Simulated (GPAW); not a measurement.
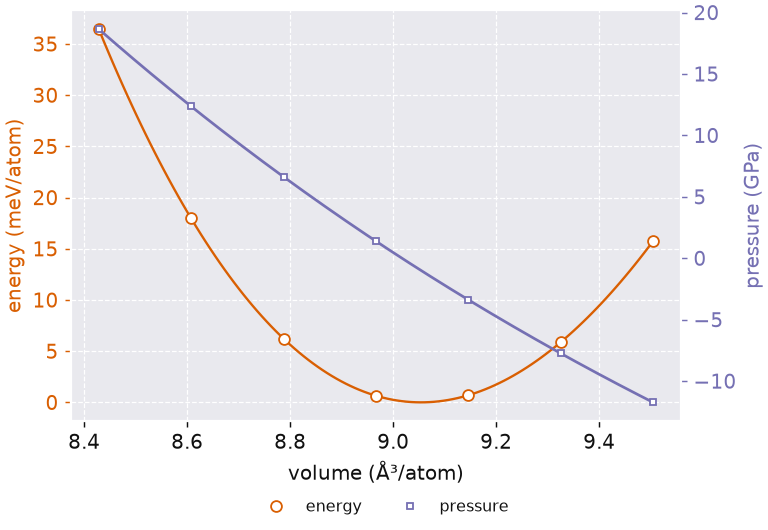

The figure shows the energy and pressure against volume for BN, space group P6_3/mmc (No. 194).

Cell as given: a = 2.498 Å, b = 2.498 Å, c = 6.636 Å, α = 90.00°, β = 90.00°, γ = 120.00°; 4 atoms.

Computed with GPAW 26.7.0: PAW DFT in plane waves, on a grid or in atomic orbitals, no spin polarisation; energies at scaled volumes of the given cell, shape and fractions fixed, counted from the fit's minimum, third-order Birch-Murnaghan fit. Level: PBEsol.

k mesh 12×12×4; occupations Fermi–Dirac; smearing width 0.05 eV; potentials PAW data sets made by gpaw setup for the functional; wave cutoff 800 eV; program settings basis pw.

**Give the fitted equation-of-state parameters.**

A third-order Birch–Murnaghan fit gives V0 = 9.05 Å³/atom, B0 = 242 GPa and B′ = 3.6.

**What does the pressure do across the range?**

It falls from 18.65 GPa at volume 8.4286 Å³/atom to −11.73 GPa at 9.5046 Å³/atom, and changes sign near 9.02 Å³/atom.

Note: the atomic fractions, and in a volume scan the shape, are frozen while scaling, which makes layered, chain and framework solids too stiff.

Timing: the PBEsol equation of state behind this (4 atoms in its input) needed 5.4 min of wall time on one thread of Arm Neoverse V1. The host was shared, so the time is rough.
